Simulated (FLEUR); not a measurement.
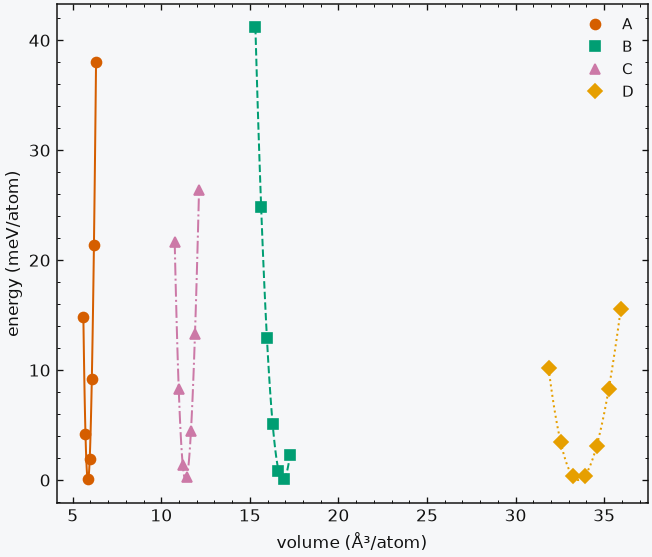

The figure shows the energy against volume, with one curve for each compound, for AgI, BN, BeSe and GaN (all in space group F-43m (No. 216)). The labels are replaced by letters.

Calculation (FLEUR MaX-R8.1 (later development tree)): all-electron LAPW DFT, no spin polarisation; energies at scaled volumes of the given cell, shape and fractions fixed, counted from the fit's minimum, third-order Birch-Murnaghan fit. Level: PBEsol.

- occupations: Fermi–Dirac
- smearing width: 0.05 eV
- potentials: all electron

Which letter stands for which compound?

A: BN; B: BeSe; C: GaN; D: AgI.
